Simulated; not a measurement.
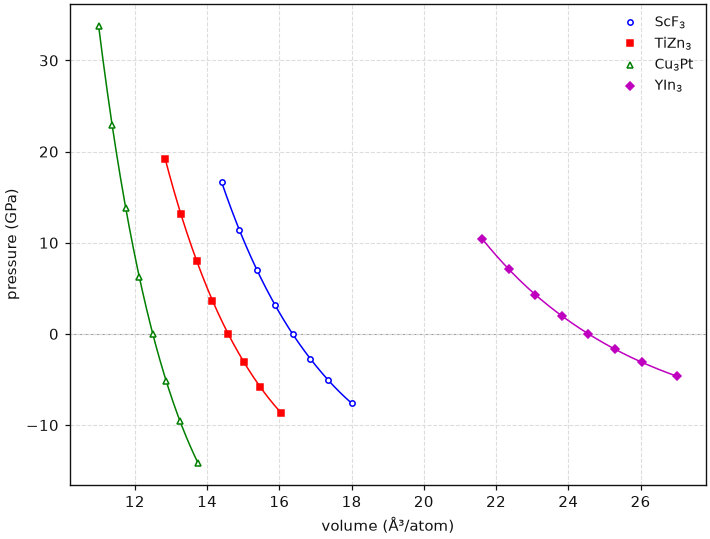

The picture above shows the pressure against volume, with one curve for each compound, for Cu₃Pt, ScF₃, TiZn₃ and YIn₃ (all in space group Pm-3m (No. 221)).

Method: third-order Birch-Murnaghan fit to density functional energies at scaled volumes of the given relaxed cell, shape and atoms relaxed at each volume (as far as symmetry leaves them free); energies count from the fitted minimum; plane waves with PAW datasets, Γ-centred k mesh. Level: r2SCAN, no spin polarisation.

| setting | value |
| --- | --- |
| wave cutoff | 500 eV |
| occupations | Gaussian |

Settings that differ: ScF3: k mesh 6×6×6, smearing width 0.02 eV; TiZn3: k mesh 10×10×10, smearing width 0.1 eV; Cu3Pt: k mesh 12×12×12, smearing width 0.1 eV; YIn3: k mesh 10×10×10, smearing width 0.1 eV.

Order the curves by fitted equilibrium volume, smallest first.

Cu₃Pt 12.50, TiZn₃ 14.58, ScF₃ 16.37, YIn₃ 24.54 Å³/atom.

Order the curves by fitted bulk modulus, smallest first.

YIn₃ 61, ScF₃ 98, TiZn₃ 113, Cu₃Pt 190 GPa.

For ScF₃: read off the course of the pressure.

It falls from 16.64 GPa at volume 14.403 Å³/atom to −7.61 GPa at 18.003 Å³/atom, and changes sign near 16.37 Å³/atom.

For TiZn₃: what does the pressure do across the range?

It falls from 19.24 GPa at volume 12.837 Å³/atom to −8.65 GPa at 16.046 Å³/atom, and changes sign near 14.58 Å³/atom.

Note: no spin polarisation, a magnetic state may lie lower (TiZn3).

Wall times with 4 atoms in the input, where recorded: r2SCAN single point (28 runs), 3.4 to 36 s each; r2SCAN cell relaxation (4 runs), 16 s to 2 min each. They ran on one thread of various AMD EPYC, Arm Neoverse and Intel Xeon processors. Launch command: `dft run input.yaml --threads 1 --pin off --max-ram 2560MiB --backend cpu --events-out ev --progress --plain --runs-dir out`. Each time covers all that its run computed. The hosts were shared with other jobs. The program was a development build.
